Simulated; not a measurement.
## Band-structure calculation of Ni$_{2}$Si

The run: band-structure calculation of Ni$_{2}$Si (P6₃/mmc, 6 atoms in the cell). Method and program: DFT PBE, scalar-relativistic, plane waves, PAW, no spin polarisation.

The structure derives from an entry of the Crystallography Open Database. Figures and captions count atoms from 1; the log counts them from 0 in places.

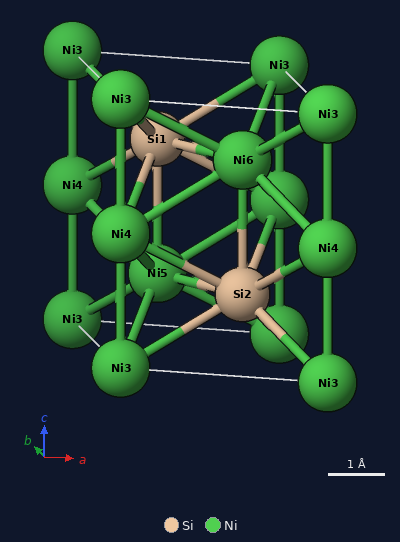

*The structure as given in the input (ball-and-stick view of the cell of the calculation, seen slightly off an axis; atoms are numbered from 1 in the order of the input).*

Key numbers:

```json
{"quantity": "outcome", "value": "converged"}
{"quantity": "space group (tolerance 0.01 Å)", "value": "P6₃/mmc (194)"}
{"quantity": "electrons treated", "value": "80"}
{"quantity": "free energy", "value": "−24633.5004 eV"}
{"quantity": "Fermi energy", "value": "16.995 eV"}
{"quantity": "gap on the k-point mesh", "value": "none (metallic)"}
{"quantity": "pressure", "value": "0.00 GPa"}
{"quantity": "largest force (length of the vector)", "value": "under 0.001 eV/Å"}
{"quantity": "hardware", "value": "1 thread of Arm Neoverse V2, 24 GiB of memory available, shared host"}
{"quantity": "wall time", "value": "1.8 min"}
{"quantity": "peak memory", "value": "0.72 GiB"}
```

The run has no spin polarisation, so a magnetic state may lie lower.

The input:
```yaml
crystal:
  lattice:
    - [3.9119262742, 0.0, 0.0]
    - [-1.9559631371, 3.3878275312, 0.0]
    - [0.0, 0.0, 4.991452233]
  atoms:
    - { symbol: Si, position: [0.3333333333, 0.6666666667, 0.75] }
    - { symbol: Si, position: [0.6666666667, 0.3333333333, 0.25] }
    - { symbol: Ni, position: [0.0, 0.0, 0.0] }
    - { symbol: Ni, position: [0.0, 0.0, 0.5] }
    - { symbol: Ni, position: [0.3333333333, 0.6666666667, 0.25] }
    - { symbol: Ni, position: [0.6666666667, 0.3333333333, 0.75] }
basis:
  ecutwfc: 420
kpoints:
  mp_grid: { grid: [12, 12, 8] }
  band_path:
    path:
      - [[0.0, 0.0, 0.0], [0.5, 0.0, 0.0], [0.33333333, 0.33333333, 0.0], [0.0, 0.0, 0.0], [0.0, 0.0, 0.5], [0.5, 0.0, 0.5], [0.33333333, 0.33333333, 0.5], [0.0, 0.0, 0.5]]
      - [[0.5, 0.0, 0.5], [0.5, 0.0, 0.0]]
      - [[0.33333333, 0.33333333, 0.5], [0.33333333, 0.33333333, 0.0]]
    npoints: 14
hamiltonian:
  xc: pbe
scf:
  occupations: { method: gaussian, width: 0.1 }
  n_extra_bands: 15
output:
  forces: true
  stress: true
  eigenvalues: true
  populations: true
  dos: { projected: true, de: 0.02, nscf_kmesh: { grid: [18, 18, 12] } }
  bader: true
  write_density: true
  write_potential: true
  elf: true
  volumetric_format: npy
```

Launched with:
```bash
dft run input.yaml --threads 1 --pin off --max-ram 2560MiB --backend cpu --events-out ev --progress --plain --runs-dir out
```

Output:
```
scf.n_extra_bands = 15 over 40 filled bands (N_el = 80.0): the run solves 55 bands
Engine: dft, aarch64-unknown-linux-gnu
Pseudopotentials: kind: paw
Pseudopotential: Si, paw, valence charge 4, recommended cutoff 420 eV (normal), Si.paw
Pseudopotential: Ni, paw, valence charge 18, recommended cutoff 420 eV (normal), Ni.paw
Functional definition: PBE
  parameter kappa = 0.804
  parameter beta = 0.06672455060314922
  exchange = pbe_x(kappa = kappa, mu = beta*pi^2/3)
  correlation = pbe_c(beta = beta)
Crystal: 6 atoms, lattice volume = 66.151 Å³
Basis set: ecut = 420 eV, 1289 PW (Γ), exchange–correlation on 54×54×72 points (8 copies of the dense FFT grid, shifted against one another)
Bands: 55, of which v1, the nominal top of the filled ones, is band 40 counted from 1 (39 counted from 0)
Symmetry: 24 space group operations
Space group: P63/mmc (ITA 194), of the structure as read, at distance tolerance 4.0e-5 Å
k-points: 95 of 1152
Non-local potential: Si, projectors of the file, l = 0: 2, l = 1: 2, l = 2: 2
Non-local potential: Ni, projectors of the file, l = 0: 3, l = 1: 2, l = 2: 3, l = 3: 1
PAW form: soft (Blöchl's): semilocal exchange-correlation on the pseudo side does not see the compensation charge
PAW one-centre angular grid: Si, 110 points (default); XC on 64 Gauss nodes
PAW one-centre angular grid: Ni, 590 points (default); XC on 64 Gauss nodes
Initial density: superposition of atomic densities (neutral atoms: chi_scale 0, normalization atom), corrected by the library's trained network
Initial wavefunctions: pseudopotential atomic-orbital guess
Functional: x = pbe(κ = 0.804, μ = 0.2195149727645171), c = pbe(β = 0.06672455060314922)
SCF iter   1: F=—  HF=-24633.503160 eV  |F-HF|=—  |Δ(HF+E_count)|=         —  Δρ=1.01e-2  dr2=4.69e-2  ethr=1.77e-3  ⟨swp⟩=5.2  Hψ=19741  notcnv=0  defer=303
preconditioner: auto → Kerker (q_TF=auto, 2.816 Å⁻¹)  [metal: Δε(μ)=0.005 eV  Ē_g=10.265 eV  σ=0.100 eV  W_gap=0.03  n_scr=22 (ndim 8)  ℏωp=31.6 eV  f_vac=0.000  D(μ)=3.62/eV (n_scr^D=34)]
SCF iter   2: F=—  HF=-24633.500613 eV  |F-HF|=—  |Δ(HF+E_count)|=   2.55e-3  Δρ=3.73e-3  dr2=6.77e-3  ethr=5.87e-5  ⟨swp⟩=1.7  Hψ=6255  notcnv=0  defer=382
SCF iter   3: F=—  HF=-24633.500344 eV  |F-HF|=—  |Δ(HF+E_count)|=   2.70e-4  Δρ=8.85e-4  dr2=4.89e-4  ethr=8.47e-6  ⟨swp⟩=1.5  Hψ=4556  notcnv=0  defer=382
SCF iter   4: F=—  HF=-24633.500321 eV  |F-HF|=—  |Δ(HF+E_count)|=   2.25e-5  Δρ=2.57e-4  dr2=4.37e-5  ethr=6.12e-7  ⟨swp⟩=2.5  Hψ=7491  notcnv=0  defer=382
SCF iter   5: F=—  HF=-24633.500359 eV  |F-HF|=—  |Δ(HF+E_count)|=   3.80e-5  Δρ=1.75e-4  dr2=1.72e-5  ethr=5.47e-8  ⟨swp⟩=2.0  Hψ=6883  notcnv=0  defer=382
SCF iter   6: F=—  HF=-24633.500357 eV  |F-HF|=—  |Δ(HF+E_count)|=   2.55e-6  Δρ=4.33e-5  dr2=8.38e-7  ethr=2.16e-8  ⟨swp⟩=2.3  Hψ=6279  notcnv=0  defer=382
SCF iter   7: F=-24633.500357 eV  HF=-24633.500357 eV  |F-HF|=6.22e-9  |Δ(HF+E_count)|=   3.71e-8  Δρ=5.73e-6  dr2=1.29e-8  ethr=1.25e-10  ⟨swp⟩=13.2  Hψ=38336  notcnv=0
SCF 1 converged in 7 iterations: F = -24633.500357 eV  dr2 = 1.29e-8
  greatest PAW one-centre occupation: 1.001 electrons in one spin orbital (limit 2), on the Ni atom at site 3 (counted from 0), in its partial waves of l = 1
NSCF: frozen V_eff on 129 k-points
NSCF: frozen V_eff on 259 k-points
SCF converged after 7 iterations
Free energy (F): -24633.500357 eV
Harris-Foulkes:  -24633.500357 eV  (|F-HF|=6.22e-9)
Internal energy: -24633.482072 eV  (E = F + TS)
E sigma→0 (E₀):  -24633.491214 eV
Entropy (-TS):   -0.018284 eV (-3.047 meV/atom)
Fermi energy:    16.994957 eV
--- Per-component energies (eV) ---
  E_band       = -1155.892744
  E_kinetic    = 1226.929063
  E_local      = -16004.022008  (includes V_loc(G=0)·N_el)
  E_nonlocal   = 2598.721132
  E_hartree    = 6842.085398
  E_xc         = -455.142704
  E_vxc        = -538.602630  (∫ρ·V_xc dr)
  E_paw        = -7553.378129  (= ΣΔE_a)
  E_vpaw       = -2123.092012  (= ΣTr[D̂ρ^β])
  E_aug_tail   = 0.002056  (compensation charges beyond the density's cutoff)
  E_ewald      = -11288.676881
  E_smearing   = -0.018284  (= −TS)
  E_closure    = 0.000000  (closes the sum)
  Σ components = -24633.500357   (vs F -24633.500357, Δ=0.00e0)
--- Forces (eV/Å), atoms counted from 1 ---
  atom   1  Si    -0.00000000    -0.00000000     0.00000000
  atom   2  Si     0.00000000     0.00000000     0.00000000
  atom   3  Ni    -0.00000000    -0.00000000     0.00000000
  atom   4  Ni    -0.00000000     0.00000000     0.00000000
  atom   5  Ni    -0.00000000    -0.00000000     0.00000000
  atom   6  Ni    -0.00000000     0.00000000     0.00000000
  max |Σ_I F_I| component: 1.85e-17 eV/Å
--- Stress (GPa, compression-positive) ---
       -0.000604       0.000000       0.000000
        0.000000      -0.000604       0.000000
        0.000000       0.000000      -0.008094
  P = ⅓ Tr σ = -0.0031 GPa (-0.031 kbar)
--- Band table (eV; the first three rows and the last of 95) ---
  k-point 0: bands = ["-86.5024", "-86.5017", "-86.2535", "-86.2429", "-46.9700", "-46.9700", "-46.9670", "-46.9670", "-46.8263", "-46.8234", "-46.7427", "-46.6456", "-46.6456", "-46.6394", "-46.6394", "-46.6267", "4.4613", "8.7977", "10.5937", "11.9960", "11.9960", "13.1204", "13.1204", "13.2263", "13.3444", "13.3444", "13.8519", "13.8519", "15.0384", "15.0384", "15.1809", "15.6589", "15.6589", "15.6681", "15.6681", "15.7606", "16.3904", "16.3904", "17.1115", "19.5785", "19.7056", "19.7056", "19.7772", "19.7772", "20.1704", "21.1632", "21.1632", "22.3535", "25.2338", "25.2338", "26.0992", "26.0992", "26.5679", "26.5679", "26.7989"]
  k-point 1: bands = ["-86.5024", "-86.5017", "-86.2531", "-86.2434", "-46.9699", "-46.9699", "-46.9671", "-46.9671", "-46.8263", "-46.8235", "-46.7383", "-46.6454", "-46.6454", "-46.6396", "-46.6396", "-46.6311", "4.5540", "8.3388", "10.9951", "12.0156", "12.0156", "12.9589", "12.9589", "13.2429", "13.4831", "13.4831", "13.8495", "13.8495", "15.0958", "15.0958", "15.1489", "15.6593", "15.6593", "15.6631", "15.6631", "15.8024", "16.3440", "16.3440", "17.2468", "19.5851", "19.8017", "19.8017", "19.8066", "19.8066", "19.9799", "21.0512", "21.0512", "22.5548", "24.2941", "24.2941", "26.3782", "26.8459", "26.8459", "27.1448", "27.1448"]
  k-point 2: bands = ["-86.5023", "-86.5018", "-86.2520", "-86.2445", "-46.9696", "-46.9696", "-46.9674", "-46.9674", "-46.8262", "-46.8240", "-46.7256", "-46.6447", "-46.6447", "-46.6437", "-46.6403", "-46.6403", "4.8298", "7.4982", "11.6765", "12.0752", "12.0752", "12.7247", "12.7247", "13.2496", "13.6495", "13.6495", "13.8452", "13.8452", "15.0919", "15.2528", "15.2528", "15.6517", "15.6517", "15.6613", "15.6613", "15.7692", "16.2108", "16.2108", "17.7708", "19.6168", "19.6509", "19.8782", "19.8782", "20.1081", "20.1081", "20.7841", "20.7841", "22.8727", "23.1545", "23.1545", "25.5857", "25.6653", "27.5998", "27.5998", "28.5681"]
  k-point 94: bands = ["-86.5018", "-86.5018", "-86.2484", "-86.2484", "-46.9706", "-46.9706", "-46.9691", "-46.9691", "-46.8278", "-46.8278", "-46.6831", "-46.6831", "-46.6452", "-46.6452", "-46.6372", "-46.6372", "8.2339", "8.2339", "10.3971", "10.3971", "11.1903", "11.1903", "13.1987", "13.1987", "13.9318", "13.9318", "14.2197", "14.2197", "14.5518", "14.5518", "14.7792", "14.7792", "15.3777", "15.3777", "15.6782", "15.6782", "15.7442", "15.7442", "15.8781", "15.8781", "16.7848", "16.7848", "22.2768", "22.2768", "23.0254", "23.0254", "24.6909", "24.6909", "25.5145", "25.5145", "25.7467", "25.7467", "25.9498", "25.9498", "33.4209"]
--- Löwdin populations: 6 sites ---
  site symbol       q [e]
     0     Si      4.4431
     1     Si      4.4431
     2     Ni     17.5448
     3     Ni     17.5448
     4     Ni     17.5791
     5     Ni     17.5791
  spilling = 0.010828 (of n_electrons = 80.000000)
--- Bader charges: 6 sites ---
  site symbol  charge [e]  shift [e]
     0     Si      0.5035     0.0049
     1     Si      0.5035     0.0049
     2     Ni     -0.0234     0.0016
     3     Ni     -0.0234     0.0016
     4     Ni     -0.4801     0.0034
     5     Ni     -0.4801     0.0034
  estimated error of the sums over rays = 9.3e-4 e
```

File bader_charges.tsv:
```
# site	symbol	x_ang	y_ang	z_ang	partial_charge_e	electrons	volume_ang3	relative_density_drop	shared_charge_e	partial_wave_shift_e
# quadrature_error_electrons = 9.3e-4
0	Si	0.0000	2.2586	3.7436	0.50349	13.49651	10.96	-	0.50349	0.00491
1	Si	1.9560	1.1293	1.2479	0.50350	13.49650	10.96	-	0.50350	0.00491
2	Ni	0.0000	0.0000	0.0000	-0.02342	28.02342	10.63	-	-0.02342	0.00156
3	Ni	0.0000	0.0000	2.4957	-0.02344	28.02344	10.63	-	-0.02344	0.00156
4	Ni	0.0000	2.2586	1.2479	-0.48005	28.48005	11.48	-	-0.48005	0.00335
5	Ni	1.9560	1.1293	3.7436	-0.48007	28.48007	11.48	-	-0.48007	0.00335
```

File populations.tsv:
```
# site	symbol	l	j	q
# orbitals = lowdin
# n_electrons = 80.000000
# spilling = 0.010828
0	Si	0_3S	-	1.372331
0	Si	1_3P	-	3.070737
1	Si	0_3S	-	1.372331
1	Si	1_3P	-	3.070737
2	Ni	0_3S	-	1.992976
2	Ni	0_4S	-	0.618467
2	Ni	1_3P	-	5.997357
2	Ni	2_3D	-	8.935956
3	Ni	0_3S	-	1.992976
3	Ni	0_4S	-	0.618467
3	Ni	1_3P	-	5.997357
3	Ni	2_3D	-	8.935956
4	Ni	0_3S	-	1.988085
4	Ni	0_4S	-	0.622754
4	Ni	1_3P	-	5.993716
4	Ni	2_3D	-	8.974510
5	Ni	0_3S	-	1.988085
5	Ni	0_4S	-	0.622754
5	Ni	1_3P	-	5.993716
5	Ni	2_3D	-	8.974510
```

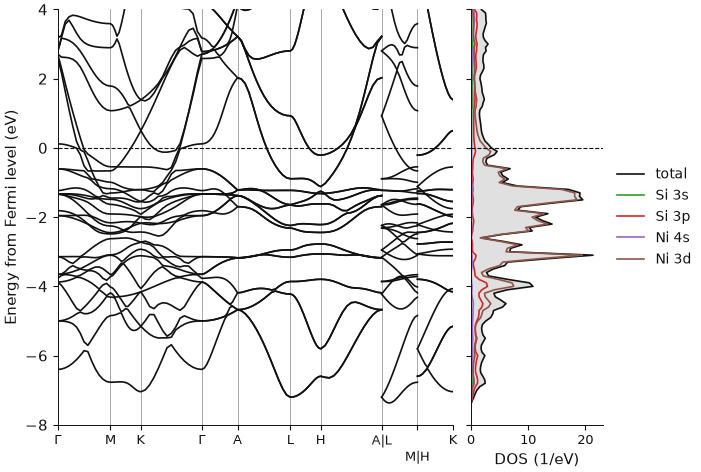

*Band structure along Γ–M–K–Γ–A–L–H–A|L–M|H–K and density of states (projected on Löwdin-orthogonalised atomic shells), with energies from the Fermi level.*

Bands cross the Fermi level: a metal at this level of theory.

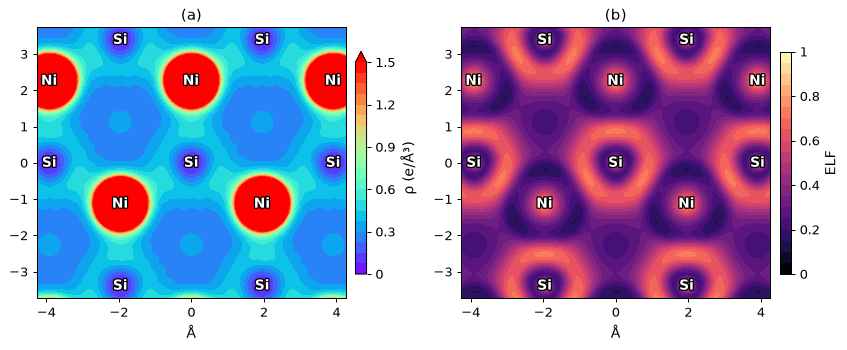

*(a) valence electron density; (b) ELF on the (001) plane of the conventional cell.*

The section cuts through Si and Ni sites. Si–Ni (2.26 Å): ρ is about 0.52 e/Å³ halfway; the ELF peaks at about 0.70 between the atoms. Away from the nuclei the density in this plane falls to 0.26 e/Å³ at its lowest. The strong features right at Ni lie inside the PAW spheres (semicore, d or f shells) and say nothing about bonding. In a PAW calculation such maps are meaningful between the atoms, not at the nuclei.

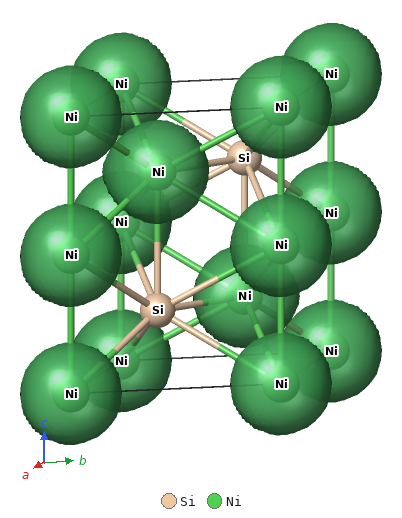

*Isosurface of the valence pseudo-density at 0.6 e/Å³ (green), seen slightly off an axis. Sticks mark near contacts. The outline is the cell set on symmetry axes.*

At this value the density breaks into separate islands; it holds about 80 % of the electrons treated as valence (semicore included). It is pinched off along the Si–Ni (2.26 Å), Ni–Ni (2.50 Å), Si–Ni (2.50 Å) and Si–Ni (2.58 Å) contacts. On the grid the lowest density along these lines, outside the cores, is 0.47 e/Å³ (Si–Ni, 2.26 Å), 0.32 e/Å³ (Ni–Ni, 2.50 Å), 0.33 e/Å³ (Si–Ni, 2.50 Å) and 0.31 e/Å³ (Si–Ni, 2.58 Å).
